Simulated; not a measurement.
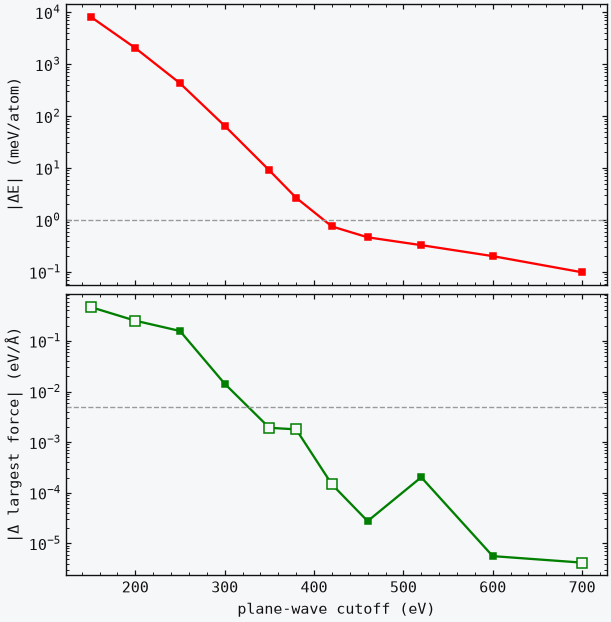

Convergence test: the plane-wave cutoff (density cutoff scaled with it) is varied and all else is held.
- system: TiAl₂ (Cmmm, 6 atoms in the cell)
- method: unnamed code, DFT PBEsol, scalar-relativistic, plane waves, PAW; 10×10×10 k-mesh, Gaussian smearing of 0.1 eV
ΔE is the free energy less its value at the largest setting, 850 eV.
Dashed lines or grey bands mark the tolerance: 1 meV/atom and 0.005 eV/Å.
On logarithmic panels, open markers lie below the reference value and filled ones above.
The atoms sit off their equilibrium sites.
Values: 150 eV, 200 eV, 250 eV, 300 eV, 350 eV, 380 eV, 420 eV, 460 eV, 520 eV, 600 eV, 700 eV and 850 eV.

**What is enough for the free energy to 1 meV/atom?**

The free energy is within 1 meV/atom of the largest setting's value from 420 eV on. It is off by 8200 meV/atom at 150 eV, 65 meV/atom at 300 eV and 2.7 meV/atom at 380 eV (always above it). The smaller bases give higher energies, which fall towards the limit as the basis grows.

**How does the largest force behave (tolerance 0.005 eV/Å)?**

The largest force is within 0.005 eV/Å of the largest setting's value from 350 eV on. It is off by 0.47 eV/Å at 150 eV, 0.16 eV/Å at 250 eV and 0.014 eV/Å at 300 eV.

Cost: 12 timed runs behind this (PBEsol single point; inputs of 6 atoms) needed 6.2 to 41 s of wall time each (median 15 s), on one thread of Intel Xeon 6975P-C (Granite Rapids) or Intel Xeon Platinum 8488C (Sapphire Rapids). The hosts were shared, so the times are rough. The program was a development build.
